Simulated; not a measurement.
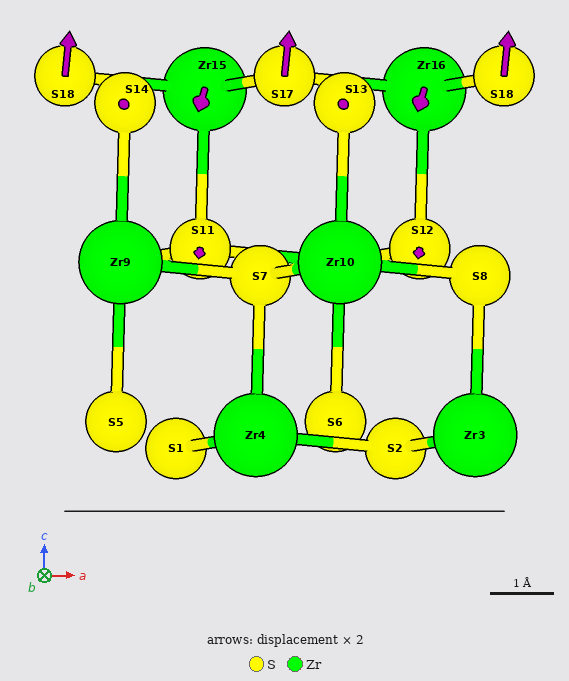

This is a constrained relaxation of a slab of composition ZrS₂ (cut from the P-3m1 phase). The starting structure is drawn; purple arrows show the displacements, magnified 2 times.

The picture is a ball-and-stick view of the cell of the calculation, outlined in the plane, without the vacuum (origin shifted), seen along the b axis.

Case: clean slab, lower half held. The slab is the (0 1 1) face of ZrS2. 8 atoms are held fixed.

Level of theory: DFT PBE+D3(BJ), scalar-relativistic, plane waves, PAW. (plane-wave cutoff 420 eV; k-point mesh 4 × 4 × 1; occupations gaussian; smearing width 0.05 eV; no spin polarisation; dipole correction; atoms relaxed in a fixed cell; force threshold 0.03 eV/Å; at most 70 steps)

Which element moves most?

Answer. Sulfur: up to 0.39 Å, against 0.27 Å for zirconium.

Describe the change and its energy.

Answer. Over 6 accepted moves (7 points after the start) the energy falls by 0.796 eV per cell of the calculation. Largest force component left free by the constraints: 1.8 eV/Å at the start, 0.016 eV/Å at the end. 1 step only repeated the SCF at the same geometry. The largest moves, 0.39 Å, are those of S17 and S18. S17 goes at 21° to the normal (+c side). Largest moves by element: S 0.39 Å, Zr 0.27 Å. The cell stays as it was. Some distances before and after: S11–Zr15 2.557 → 2.448 Å, S13–Zr15 2.557 → 2.627 Å, Zr10–S13 2.557 → 2.507 Å, Zr10–S11 2.557 → 2.596 Å. Among the angles between lasting bonds that change: S13–Zr16–S18 180.0° → 161.5°, S12–Zr16–S17 90.6° → 106.4°, S17–Zr16–S18 90.6° → 96.0°. The run took 2.1 min on 4 threads of Intel(R) Xeon(R) 6975P-C (Granite Rapids) (shared host), peak memory 2.5 GiB.
